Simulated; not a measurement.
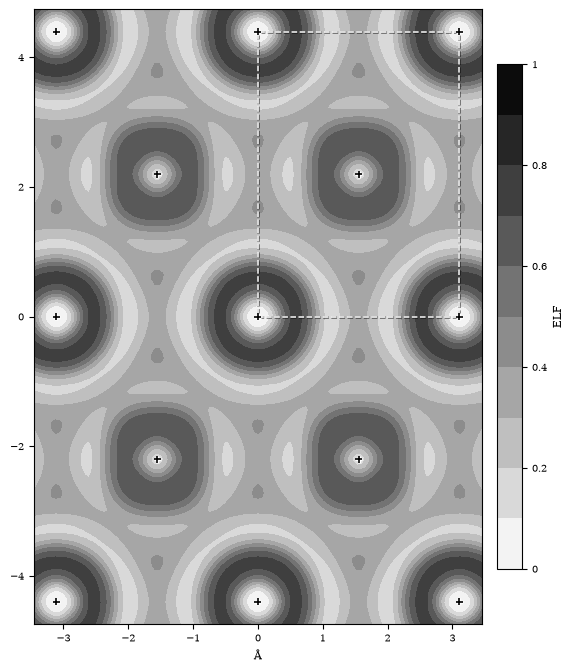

The ELF on a plane through atoms (crosses mark nuclei in the plane).

Theory: DFT PBEsol, scalar-relativistic, plane waves, PAW.

Candidates:
A. TaRu, a = 3.11 Å, b = 3.11 Å, c = 3.11 Å, α = 90.00°, β = 90.00°, γ = 90.00°. Space group Pm-3m; changed on purpose from its base cell (volume × 0.97); computed pressure about 9 GPa in this cell; computed without spin polarisation.
B. InSb, a = 6.65 Å, b = 6.65 Å, c = 6.65 Å, α = 90.00°, β = 90.00°, γ = 90.00°. Space group F-43m; changed on purpose from its base cell (volume × 1.06); computed pressure about −2 GPa in this cell.
C. Cu, a = 3.56 Å, b = 3.56 Å, c = 3.56 Å, α = 90.00°, β = 90.00°, γ = 90.00°. Space group Fm-3m; computed without spin polarisation.

Which candidate gave the map?

Answer. Candidate A: TaRu on the (011̄) plane of the conventional cell, which holds Ta and Ru. Ta–Ru (2.69 Å): the ELF is about 0.30 at the midpoint; no shared electron pair shows on this line.

Cost: 3 timed runs behind this (PBEsol single point) needed 2.4 to 13 s of wall time each, on one thread of various Arm Neoverse and Intel Xeon processors. The hosts were shared with other jobs. The program was a development build.
